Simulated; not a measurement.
System: ScAs, space group Fm-3m (No. 225).

Structure:
```
Sc As
1.0
     0.00000    2.74113    2.74113
     2.74113    0.00000    2.74113
     2.74113    2.74113    0.00000
Sc As
1 1
Direct
  0.00000 0.00000 0.00000
  0.50000 0.50000 0.50000
```

Input of one of the runs behind the figure:
```
crystal:
  lattice:
    - [0.0, 2.7411273886, 2.7411273886]
    - [2.7411273886, 0.0, 2.7411273886]
    - [2.7411273886, 2.7411273886, 0.0]
  atoms:
    - { symbol: Sc, position: [0.0, 0.0, 0.0] }
    - { symbol: As, position: [0.5, 0.5, 0.5] }
kpoints:
  mp_grid: { grid: [10, 10, 10] }
  band_path:
    path:
      - [0.0, 0.0, 0.0]
      - [0.5, 0.0, 0.5]
      - [0.625, 0.25, 0.625]
      - [0.375, 0.375, 0.75]
      - [0.0, 0.0, 0.0]
      - [0.5, 0.5, 0.5]
      - [0.5, 0.25, 0.75]
      - [0.5, 0.0, 0.5]
    npoints: 8
scf:
  occupations: { method: fermi_dirac, width: 0.05 }
hamiltonian:
  xc: pbesol
  pseudopotentials: { kind: all_electron, lapw: { basis_error: 0.0005 } }
output:
  forces: true
  stress: true
  eigenvalues: true
  fatbands: true
  populations: true
  dos: { projected: true, de: 0.2, e_range: [-14, 8] }
```

Command:
```bash
dft run input.yaml --threads 1 --pin off --max-ram 2048MiB --backend cpu --events-out ev --progress --plain --runs-dir out
```

Calculation: periodic Kohn-Sham DFT of a crystal at fixed atoms, scaled to the stated factor times the given cell; pressure positive in compression, energy less spherical unpolarised free atoms. Level: PBEsol.

- method: all-electron LAPW
- relativity: scalar
- k mesh: 10×10×10
- occupations: Fermi–Dirac
- smearing width: 0.05 eV
- basis error target: 0.5 (meV/atom)
- nucleus: Gaussian

V(given) is 20.60 Å³/atom.

Predict the energy less free atoms and pressure against V/V(given). The V/V(given) takes the values 0.941, 0.980, 1.000, 1.020, 1.060.

A third-order Birch–Murnaghan fit gives V0 = 19.79 Å³/atom, B0 = 91.9 GPa and B′ = 3.8. The energy less free atoms is −6.4302 eV/atom at V/V(given) 0.941 and −6.3814 eV/atom at 1.060; the lowest computed point is at V/V(given) 0.980 (−6.4307 eV/atom). The pressure falls from 2.074 GPa at V/V(given) 0.941 to −7.455 GPa at 1.060, and changes sign near 0.962.

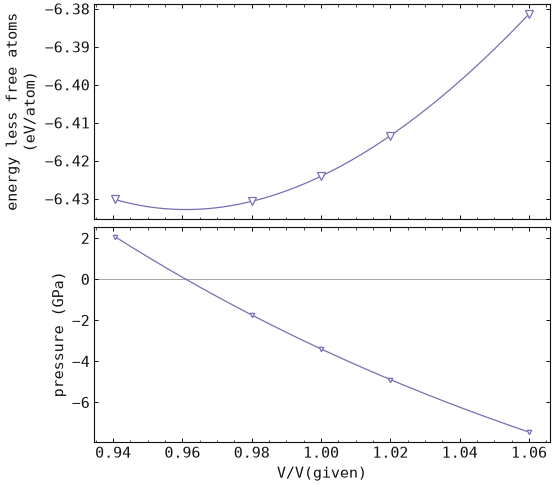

Run times: 5 timed runs behind this (inputs of 2 atoms) took 5.5 to 10 s of wall time each (median 5.9 s), on one thread (processor not recorded). The program was a development build.
